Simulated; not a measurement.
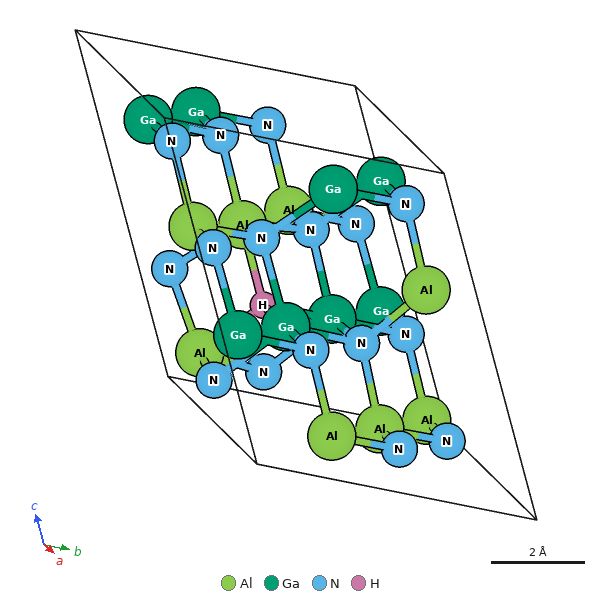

Drawn in the ball-and-stick manner and seen from a general direction. Thin lines show the supercell, with boundary atoms drawn in all their periodic places. The host is AlGaN₂, in a cell of 32 sites, and the cell carries a charge of -1.

> Describe the defect.

An interstitial hydrogen atom. It is bonded to two Al and two Ga in a tetrahedral arrangement (about 1.8 Å to Al, 1.9 Å to Ga).

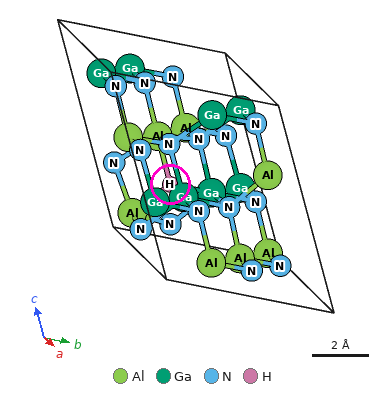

The same cell with a ring at the defect's site.

The atoms were relaxed in the host's cell with DFT PBE, scalar-relativistic, plane waves, PAW.

Cost: the PBE relaxation behind this (33 atoms in its input) took 50 s of wall time on 4 threads of Intel Xeon at 2.7 GHz, with a peak memory of 1.2 GiB. The machine was shared with other jobs. The program was a development build.
